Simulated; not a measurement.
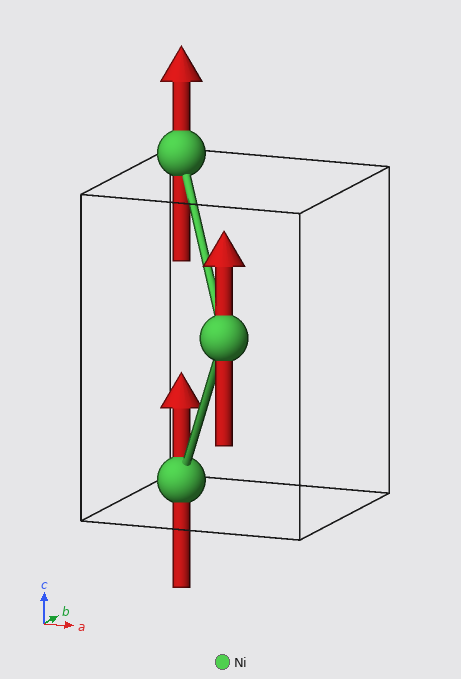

View slightly off an axis, drawn as a ball-and-stick model. The simulation cell is outlined; an atom on or near a face, edge or corner is repeated at each equivalent position. Arrows are the site magnetic moments above 0.25 μB; longer means larger, and red and blue are up and down (without spin-orbit coupling the axis itself is arbitrary).

This is the state reached for Ni. Results below were computed with DFT PBE, scalar-relativistic, plane waves, PAW; the settings were 420 eV cutoff, a 24×24×18 mesh of k-points, Gaussian smearing of 0.15 eV, collinear spins.

What order do the moments form, and how large are they?

Answer. Ferromagnetic (within this cell). Site moments: 2 Ni +0.7 μB. The net spin moment of the whole cell is 1.3 μB.

The structure comes from a structure as deposited in the Crystallography Open Database. The cell was then strained or its atoms displaced on purpose. It was run through an electronic-structure code as a DFT input.

At this level of theory the run's own cell isn't at rest (compressed, at 20 GPa and force components up to 3.1 eV/Å), so its distances can differ from those at equilibrium, the more so the softer the solid, and its magnetic state may change on relaxation.

The PBE single point behind this (2 atoms in its input) needed 62 s (wall time) on 2 threads of Intel Xeon at 2.7 GHz, with a peak memory of 1.4 GiB. Launch command: `dft run input.yaml --threads 2 --pin off --max-ram 5120MiB --backend cpu --events-out ev --progress --plain --runs-dir out`. The host was shared with other jobs. The program was a development build.
